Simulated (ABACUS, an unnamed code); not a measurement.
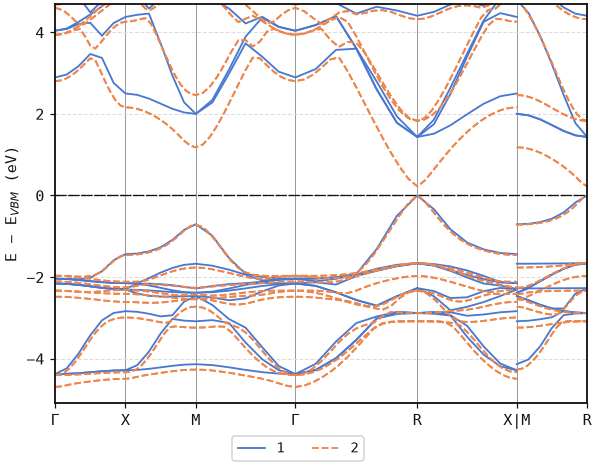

Band structures of cubic perovskite-type CsPbBr3, space group Pm-3m (No. 221), 5 atoms in the cell (cubic a = 5.870 Å), by two methods on the same cell. Each is counted from its own valence-band top.

### Which curve is which? The methods: PBEsol (ABACUS), PBEsol+SOC (unnamed code).

1 is PBEsol (ABACUS); 2 is PBEsol+SOC (unnamed code). PBEsol (ABACUS) gives a gap of 1.43 eV along the path and PBEsol+SOC (unnamed code) gives a gap of 0.22 eV along the path. Spin-orbit coupling splits levels that are degenerate without it.

Settings. PBEsol (ABACUS): PseudoDojo NC SR 0.4 PBEsol stringent, no spin polarisation, no spin-orbit coupling, 1211 eV cutoff, Fermi-Dirac smearing of 0.05 eV (ABACUS). PBEsol+SOC (unnamed code): unnamed-code PAW, spin-orbit coupling, no magnetisation, 5×5×5 k mesh, 420 eV cutoff, Fermi-Dirac smearing of 0.05 eV (unnamed code).

Bands are joined in order of energy. The two runs differ in program as well. CsPbBr3 is cubic only at high temperature; at room temperature it is distorted. PBEsol+SOC (unnamed code): the PAW data sets were made with another functional. LDA, GGA and most meta-GGA functionals understate gaps. PBEsol (ABACUS): the density is read from an earlier self-consistent run, whose mesh may be coarse.

Wall-clock with 5 atoms in the input: PBEsol band structure with spin-orbit coupling in the unnamed code, 2 min on 2 threads of Arm Neoverse V1. Time covers all that its run computed. The hosts were shared, and the unnamed code was a development build.
